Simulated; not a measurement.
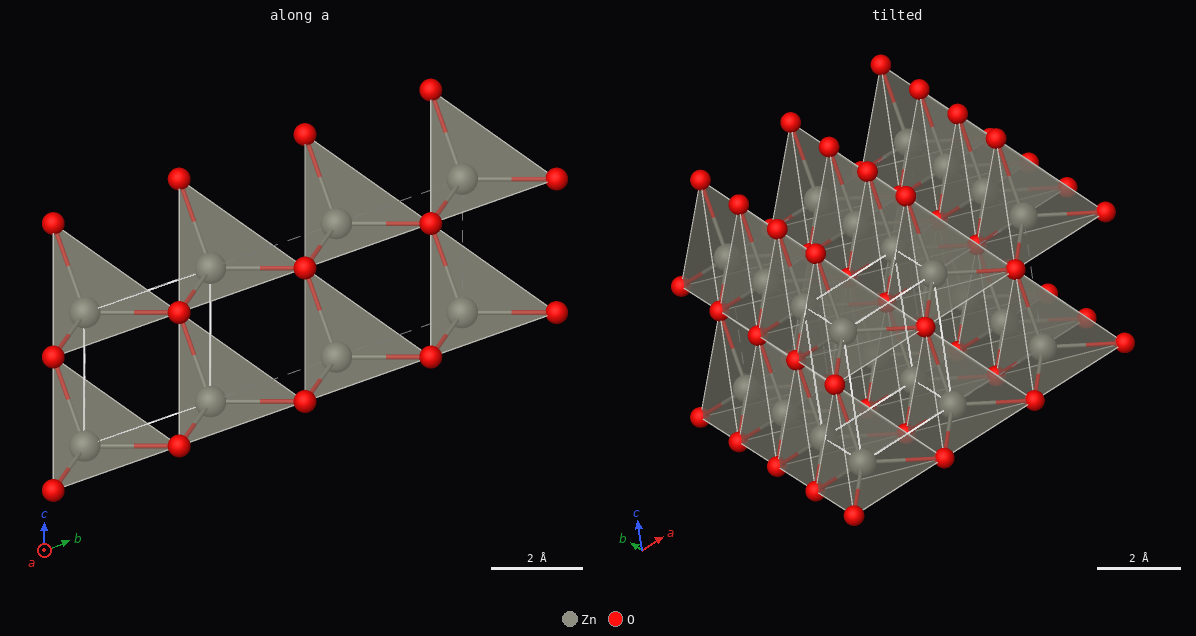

Polyhedral representation of a periodic structure, projected along the a axis and slightly off an axis. The structure is repeated 2×3×1 times; solid lines mark one simulation cell. A few atoms beyond the faces are included.

The program read this input:
```yaml
crystal:
  lattice:
    - [0.0, 2.402150115, 2.402150115]
    - [2.402150115, 0.0, 2.402150115]
    - [2.402150115, 2.402150115, 0.0]
  atoms:
    - { symbol: Zn, position: [0.0, 0.0, 0.0] }
    - { symbol: O, position: [0.75, 0.75, 0.75] }
basis:
  ecutwfc: 500
kpoints:
  mp_grid: { grid: [10, 10, 10] }
hamiltonian:
  xc: r2scan
scf:
  occupations: { method: gaussian, width: 0.02 }
output:
  forces: true
  stress: true
  eigenvalues: true
```

Results below were computed with DFT r2SCAN, scalar-relativistic, plane waves, PAW; the settings were wavefunction cutoff 500 eV, k-grid 10×10×10, Gaussian smearing of 0.02 eV, no spin polarisation.

Question: What does the calculation say: metal or gapped?

Answer: A semiconductor at this level, with a gap of 0.88 eV on the k-mesh (the true edges may lie between mesh points, so the gap can be somewhat smaller).

Question: State the hydrostatic pressure.

Answer: The computed pressure is -17.0 GPa (stretched: it would shrink).

The model was built from a structure as deposited in the Crystallography Open Database. The cell was then strained or its atoms displaced on purpose. It was the input of a calculation with the program.

At this level of theory the cell isn't at rest (stretched, at -17 GPa), so its distances can differ from those at equilibrium, the more so the softer the solid.

Time and hardware: the r2SCAN single point behind this (2 atoms in its input) took 4.7 s on one thread (processor not recorded). The program was a development build.
